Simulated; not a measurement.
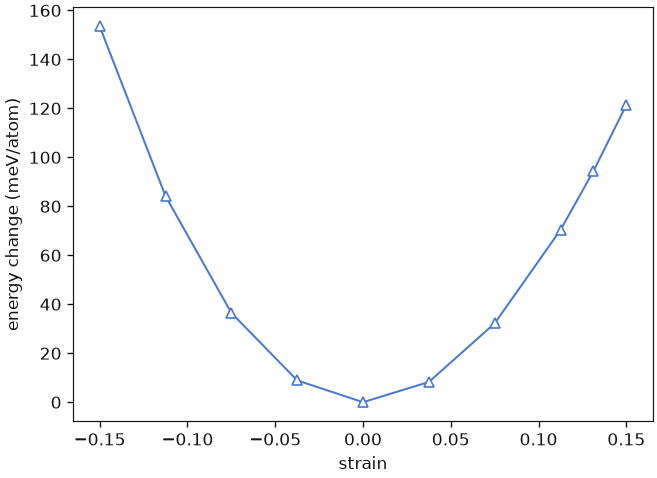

The picture above shows the energy change against strain.

Method: homogeneous strain of a crystal along one Voigt pattern with engineering shear, fractional coordinates fixed, by plane-wave density functional theory with PAW datasets, free energies less that of the undisturbed cell, pressure positive in compression; scalar-relativistic. Level: PBE, no spin polarisation.

Q: For which of these solids was it computed?
A. ZnS, F-43m (No. 216), 20.2 Å³/atom, strain pattern [0, 0, 1, 0, 0, 0]
B. Cu, Fm-3m (No. 225), 11.8 Å³/atom, strain pattern [1, 0, 0, 0, 0, 0]
C. BP, F-43m (No. 216), 11.7 Å³/atom, strain pattern [0, 1, 0, 0, 0, 0]

A: A, ZnS: energy change from 0 meV/atom to 154 meV/atom. The others give: BP, energy change from 0.00 meV/atom to 52.11 meV/atom; Cu, energy change from −0.62 meV/atom to 17.21 meV/atom.

For BP, limits of the calculation: reference crystal is not relaxed.

For Cu, limits of the calculation: reference crystal is not relaxed.

Run times: 30 of the runs behind this (PBE single point) needed 0.44 to 11 s of wall time each (median 3.2 s), on 1 to 2 threads of various AMD EPYC, Arm Neoverse and Intel Xeon processors. The hosts were shared with other jobs. The program was a development build.
